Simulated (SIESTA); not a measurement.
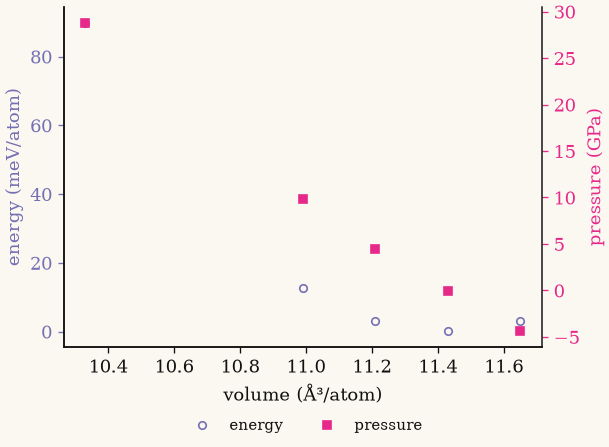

The picture above shows the energy and pressure against volume for ZrO₂, space group Fm-3m (No. 225).

The given structure:
```
CELL_PARAMETERS angstrom
0.00000 2.54507 2.54507
2.54507 0.00000 2.54507
2.54507 2.54507 0.00000
ATOMIC_POSITIONS crystal
Zr 0.00000 0.00000 0.00000
O 0.75000 0.75000 0.75000
O 0.25000 0.25000 0.25000
```

Calculation (SIESTA 5.4.2): DFT in numerical atomic orbitals with pseudopotentials, no spin polarisation; energies at scaled volumes of the given cell, shape and fractions fixed, counted from the fit's minimum, third-order Birch-Murnaghan fit. Level: PBE.

k mesh 9×9×9; occupations Fermi–Dirac; smearing width 0.05 eV; potentials PseudoDojo 0.4 standard, converted to PSML, two zetas on semicore shells; program settings basis DZP, mesh cutoff 800 Ry.

The points at volume 10.55 Å³/atom and 10.77 Å³/atom are left out of the plot. What values does the calculation give there?

```
volume (Å³/atom)  energy (meV/atom)  pressure (GPa)
           10.55              55.37           21.59
           10.77              30.00           15.43
```

Keep in mind: mulliken charges mean little with such far-reaching orbitals.

Time and hardware: a run of the PBE equation of state behind this (3 atoms in its input) took 7.3 min of wall time on one thread of Arm Neoverse V1. The host was shared with other jobs.
